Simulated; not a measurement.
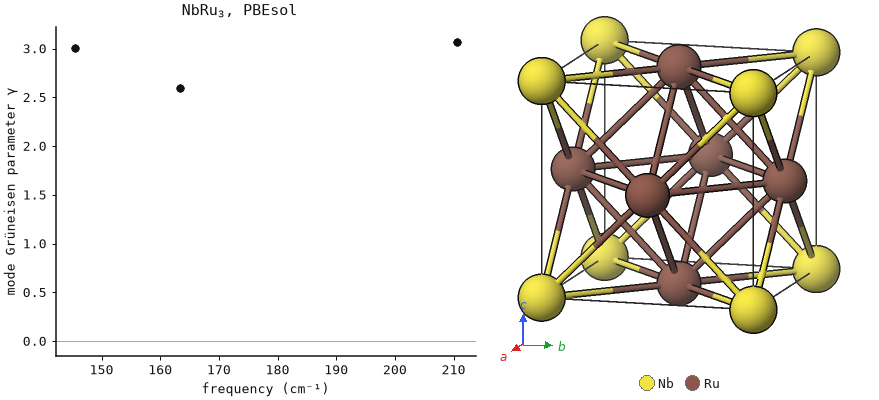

The picture above shows the mode Grüneisen parameters against frequency for NbRu₃, space group Pm-3m (No. 221). The cell is drawn beside the plot.

Structure:
```yaml
crystal:
  lattice:
    - [3.85400, 0.00000, 0.00000]
    - [0.00000, 3.85400, 0.00000]
    - [0.00000, 0.00000, 3.85400]
  atoms:
    - { symbol: Nb, position: [0.00000, 0.00000, 0.00000] }
    - { symbol: Ru, position: [0.00000, 0.50000, 0.50000] }
    - { symbol: Ru, position: [0.50000, 0.00000, 0.50000] }
    - { symbol: Ru, position: [0.50000, 0.50000, 0.00000] }
```

Method: mode Grüneisen parameters, minus d ln(frequency) over d ln(volume), from cells at 0.98 and 1.02 times the rest volume with shape and atoms relaxed, modes matched by rank; plane waves with PAW datasets, Γ-centred k mesh. Level: PBEsol, no spin polarisation.

wave cutoff 420 eV; k mesh 12×12×12; occupations Fermi–Dirac; smearing width 0.15 eV; phonon method linear response; q mesh 1×1×1.

Q: What range do the mode Grüneisen parameters cover, and does any mode soften under pressure?

A: They run from 2.59 to 3.07; none is negative, so every mode shown stiffens under compression.

Note: metal sensitive to the k mesh.

Wall time of the runs: PBEsol single point (2 runs, 4 atoms), 9.1 to 9.5 s each; PBEsol cell relaxation (4 atoms), 33 s; PBEsol phonon run (3 runs), 4 to 5.8 min each. They ran on one thread of Arm Neoverse V1 or Arm Neoverse V2. Each time covers all that its run computed. The hosts were shared, so the times are rough. The program was a development build.
